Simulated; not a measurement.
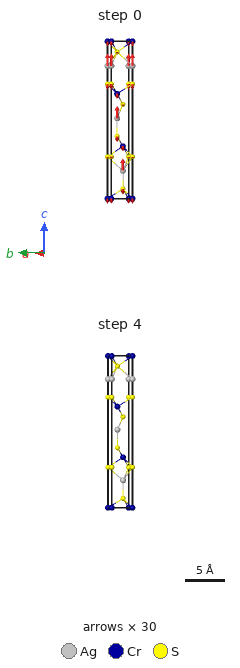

The structure of a crystal of CrAgS$_{2}$ (set up in R3m) before (top) and after (bottom) a relaxation, at one scale. The red arrows give the displacements (the part carried along by the change of the cell is left out), 30 times their true length.

Style: ball-and-stick. Shown: the conventional cell (3 times the calculation's cell), from a free direction. Lengths and directions refer to the drawn axes.

The run lets cell and atoms move.

These are results of Kohn-Sham DFT of a periodic cell, LDA, built-in PAW, not measurements.

Input file:
```yaml
crystal:
  lattice:
    - [1.7487, 1.0096124157, 6.827]
    - [-1.7487, 1.0096124157, 6.827]
    - [0.0, -2.0192248315, 6.827]
  atoms:
    - { symbol: Ag, position: [0.844, 0.844, 0.844] }
    - { symbol: Cr, position: [0.0, 0.0, 0.0], spin: 3.0 }
    - { symbol: S, position: [0.2659, 0.2659, 0.2659] }
    - { symbol: S, position: [0.7287, 0.7287, 0.7287] }
hamiltonian:
  xc: lda
  pseudopotentials: { kind: paw }
magnetization:
  spin_polarized: true
kpoints:
  mp_grid: { grid: [9, 9, 9] }
scf:
  occupations: { method: fermi_dirac, width: 0.05 }
output:
  forces: true
  stress: true
relax:
  f_tol: 0.01
  max_steps: 40
  cell: { stress_tol: 0.05 }
```

Run as
```bash
dft run input.yaml --threads 2 --pin off --max-ram 5120MiB --backend cpu --events-out ev --progress --plain --runs-dir out
```

> Describe what moved and what it gained.

The atom that moves furthest relative to the cell is the Ag atom (0.054 Å along +c). By element the largest moves are Ag 0.054 Å, S 0.025 Å, Cr 0.022 Å. The drawn cell changes as follows: a = b 3.497 → 3.433 Å (−1.8 %), c 20.481 → 19.759 Å (−3.5 %); the volume changes by −7.0 %. Near-neighbour distances that change, for instance: Ag–S 2.714 → 2.604 Å, Cr–S 2.446 → 2.380 Å, Cr–S 2.386 → 2.329 Å, Ag–S 2.361 → 2.357 Å. Among the angles between lasting bonds that change: Ag–S–Ag 80.2° → 82.5°, S–Ag–S 80.2° → 82.5°, Ag–S–Cr 76.3° → 74.0°. The space group stays R3m (No. 160). Over 3 accepted moves (4 points after the start) the energy falls by 36.9 meV per atom. The largest force component goes from 0.64 to 0.0049 eV/Å. The pressure goes from −7.09 to −0.02 GPa. At 1 point the geometry stayed and the basis and grid were re-selected for the new cell (energy shift of 0.3 meV per atom at most each time).

Run time: the LDA cell relaxation behind this (4 atoms in its input) took 82 s on 2 threads of Arm Neoverse V2, with a peak memory of 0.53 GiB. The host was shared, so the time is rough. The program was a development build.
